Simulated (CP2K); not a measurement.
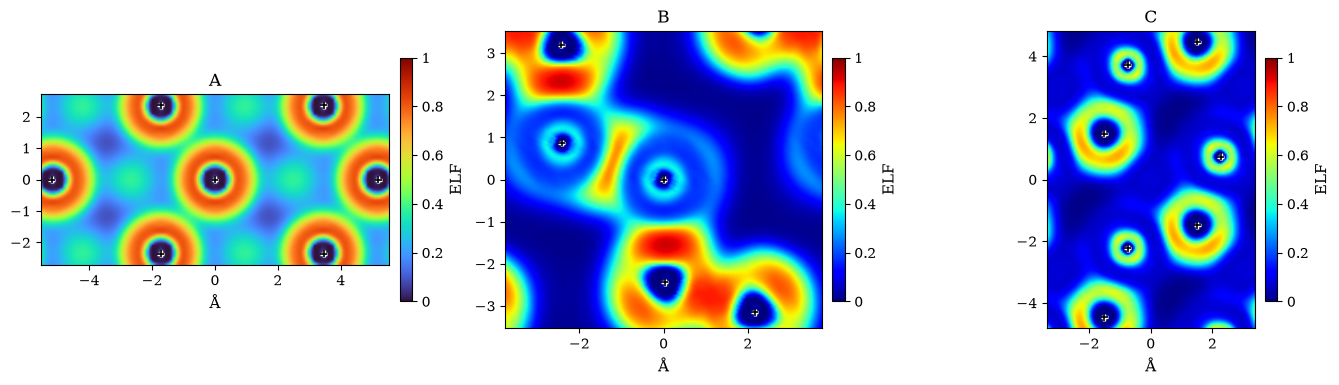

The electron localisation function of 3 systems, each on a plane through atoms (crosses mark nuclei in the plane).

Computed with CP2K 2026.2, Kohn-Sham DFT of a periodic cell, PBE, GTH-PBE with UZH-TZVP basis.

System 1: Ge, the (100) plane of the conventional cell. Space group Cmcm; a structure from a database of computed crystals, not necessarily the ambient phase; computed pressure about 5 GPa in this cell.

```
CELL_PARAMETERS angstrom
1.48059 2.58168 0.00000
-4.50162 2.58168 0.00000
0.00000 0.00000 4.72760
ATOMIC_POSITIONS crystal
Ge 0.00000 0.66655 0.25000
Ge 0.50000 0.16655 0.25000
Ge 0.00000 0.33345 0.75000
Ge 0.50000 0.83345 0.75000
```

System 2: Ni$_{3}$Se$_{2}$, the (011̄) plane of the conventional cell. Space group R32; not relaxed (largest force 0.6 eV/Å); computed pressure about 4 GPa in this cell; spin-polarised, but the moments vanished.

System 3: GaP, the (11̄0) plane of the conventional cell. Space group P1; a structure from a database of computed crystals, not necessarily the ambient phase; changed on purpose from its base cell (atoms moved at random by about 0.05 A); not relaxed (largest force 0.9 eV/Å).

Which map belongs to which system?

Answer. Panel A is system 1, Ge: the plane holds Ge. Ge–Ge (2.93 Å): the ELF is about 0.40 at the midpoint. Panel B is system 3, GaP: the plane holds Ga and P. P–P (2.25 Å): the ELF peaks at about 0.90 between the atoms: a covalent bond. Panel C is system 2, Ni$_{3}$Se$_{2}$: the plane holds Se and Ni. Ni–Se (2.38 Å): the ELF is about 0.25 at the midpoint.

Timing: 3 timed runs behind this (PBE single point; inputs of 2 to 5 atoms) needed 13 s to 6.4 min of wall time each, on one thread of various AMD EPYC, Arm Neoverse and Intel Xeon processors. Launch command of the longest: `OMP_NUM_THREADS=1 cp2k.psmp -i ni3se2_scf.inp -o ni3se2_scf.out`. The hosts were shared, so the times are rough.
